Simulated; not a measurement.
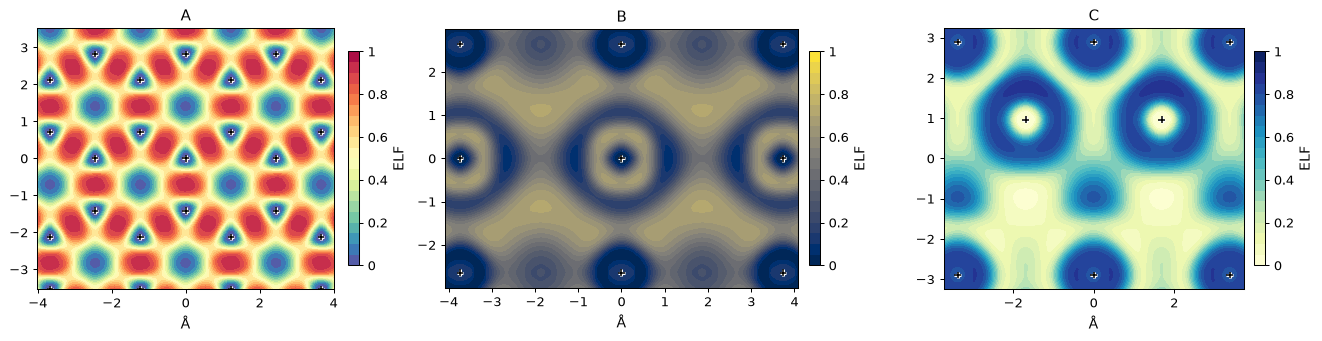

The ELF of 3 systems, each on a plane through atoms (crosses mark nuclei in the plane).

These are results of DFT LDA, scalar-relativistic, plane waves, PAW, not measurements.

System 1: HfS, the (110) plane of the conventional cell. Space group P-6m2; a structure from a database of computed crystals, not necessarily the ambient phase.

```cif
data_structure
_symmetry_space_group_name_H-M 'P 1'
_symmetry_Int_Tables_number 1
_cell_length_a 3.3358
_cell_length_b 3.3358
_cell_length_c 3.3773
_cell_angle_alpha 90.000
_cell_angle_beta 90.000
_cell_angle_gamma 120.000
_cell_volume 32.55
loop_
_atom_site_label
_atom_site_type_symbol
_atom_site_fract_x
_atom_site_fract_y
_atom_site_fract_z
_atom_site_occupancy
Hf1 Hf 0.00000 0.00000 0.00000 1
S1 S 0.66667 0.33333 0.50000 1
```

System 2: C, the (001) plane of the conventional cell. Space group R-3m.

```
C
1.0
     2.44503    0.00000    0.00000
    -1.22251    2.11745    0.00000
     0.00000    0.00000    9.91799
C
6
Direct
  0.00000 0.00000 0.16657
  0.66667 0.33333 0.49990
  0.33333 0.66667 0.83324
  0.66667 0.33333 0.16676
  0.33333 0.66667 0.50010
  0.00000 0.00000 0.83343
```

System 3: TiAl₃, the (110) plane of the conventional cell. Space group Pm-3m; a structure from a database of computed crystals, not necessarily the ambient phase; computed pressure about 22 GPa in this cell; computed without spin polarisation.

> Match each panel to its system.

Panel A is system 2, C: the plane holds C. C–C (1.41 Å): the ELF peaks at about 0.95 between the atoms (localised, covalent bonding). Panel B is system 3, TiAl₃: the plane holds Ti and Al. Ti–Al (2.64 Å): the ELF is about 0.30 at the midpoint. Panel C is system 1, HfS: the plane holds Hf and S. Hf–S (2.56 Å): the ELF peaks at about 0.85 in the valence shell of S, 0.8 Å from its nucleus, and is about 0.30 at the midpoint: no localised pair shows between them.

Timing: 3 timed runs behind this (LDA cell relaxation; inputs of 2 to 4 atoms) took 9.7 to 75 s of wall time each, on one thread of AMD EPYC 9R45 (Zen 5) or Intel Xeon at 2.5 GHz (Skylake/Cascade Lake). Launch command: `dft run input.yaml --threads 1 --pin off --max-ram 3072MiB --backend cpu --events-out ev --progress --plain --runs-dir out`. The hosts were shared with other jobs. The program was a development build.
